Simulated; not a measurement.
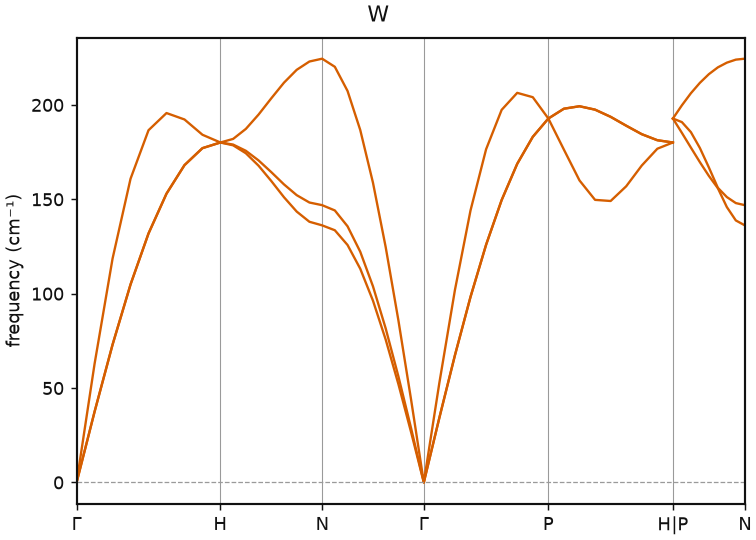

Plotted: phonon dispersion along Γ–H–N–Γ–P–H|P–N for W, space group Im-3m (No. 229). Imaginary frequencies are drawn as negative.

The given structure:
```xyz
1
Lattice="-1.5812 1.5812 1.5812 1.5812 -1.5812 1.5812 1.5812 1.5812 -1.5812" Properties=species:S:1:pos:R:3 pbc="T T T"
W     0.0000    0.0000    0.0000
```

How it was computed, with an electronic-structure code: harmonic phonon frequencies at points of high symmetry, interpolated from the force constants of a q mesh with the long-range term in polar insulators, imaginary frequencies are negative; plane waves with PAW datasets, Γ-centred k mesh. Level: PBE, no spin polarisation.

| setting | value |
| --- | --- |
| wave cutoff | 420 eV |
| k mesh | 20×20×20 |
| occupations | Fermi–Dirac |
| smearing width | 0.15 eV |
| volume relative to the relaxed cell | 0.98 |
| phonon method | linear response |
| q mesh | 2×2×2 |

This calculation gives: highest frequency on the path 224.5 cm⁻¹ and lowest frequency at P 192.8 cm⁻¹.

Now the cell is expanded by 2.0 % in volume, to 16.14 Å³/atom. What happens?

The highest frequency on the path falls from 224.5 to 214.6 cm⁻¹ (−4.4 %) and the lowest frequency at P falls from 192.8 to 185.6 cm⁻¹ (−3.7 %). The shift of the highest frequency on the path amounts to a Grüneisen parameter of 2.23.

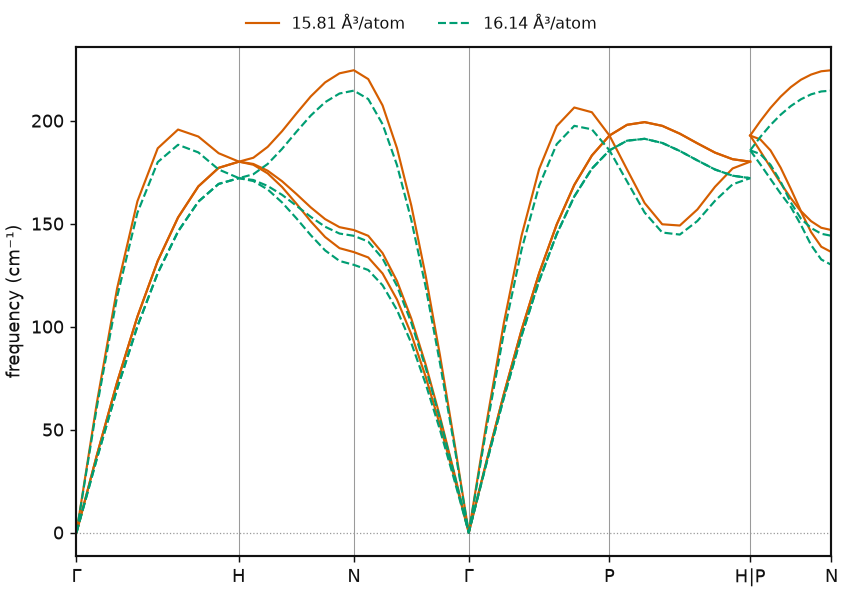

The two results together.

For both, limits of the calculation: levels loosely converged; metal sensitive to the k mesh.

Of two timed runs behind this (PBE phonon), the shorter took 77 s of wall time and the longer 79 s, on one thread of Arm Neoverse V1. Launch command: `dft run input.yaml --threads 1 --pin off --max-ram 3072MiB --backend cpu --events-out ev --progress --plain --runs-dir out`. The hosts were shared, so the times are rough. The program was a development build.
